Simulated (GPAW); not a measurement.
System: a slab of WS2, 12 atoms in the cell.

```
W S
1.0
     3.18312    0.00000    0.00000
    -1.59156    2.75666    0.00000
     0.00000    0.00000   35.18056
W S
4 8
Cartesian
  0.0000 1.8378 20.8380
  0.0000 1.8378 7.8593
  1.5916 0.9189 27.3212
  1.5916 0.9189 14.3425
  0.0000 1.8378 28.8885
  0.0000 1.8378 15.9024
  1.5916 0.9189 22.3967
  1.5916 0.9189 9.4193
  0.0000 1.8378 25.7613
  0.0000 1.8378 12.7839
  1.5916 0.9189 19.2781
  1.5916 0.9189 6.2921
```

Level of theory: PBEsol, PAW data sets generated in the run's folder for this functional, no spin polarisation, no spin-orbit coupling, 6×6×1 k mesh, 600 eV cutoff, Fermi-Dirac smearing of 0.05 eV; code GPAW.

What does the calculation give for the electronic structure? The path is Γ–M–K–Γ.

The material is gapped. The gap along this path is 1.30 eV and indirect, from the valence-band top at Γ to the conduction-band bottom at K; the smallest direct gap is 1.74 eV, at K. The top valence level at Γ is a single band, not degenerate (spin aside). The next level lies only 0.18 eV lower. The top valence band spans 1.6 eV and the lowest conduction band 1.1 eV. The direct gaps are 1.74 eV at K, 3.71 eV at M and 2.41 eV at Γ.

Spin-orbit coupling is left out, which matters for W. The spacing between the layers, which shifts such gaps, was taken as given. LDA, GGA and most meta-GGA functionals understate gaps.

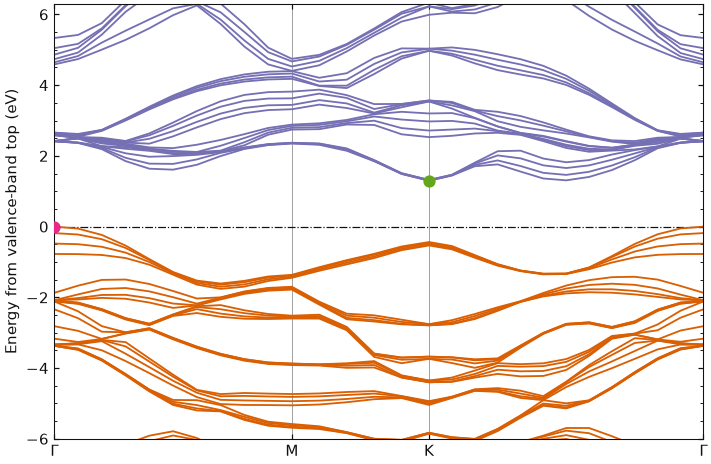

Band structure. Energies are counted from the top of the valence band.

Timing: the PBEsol band structure behind this (12 atoms in its input) took 23 min of wall time on one thread of Intel Xeon at 2.7 GHz. The host was shared with other jobs.
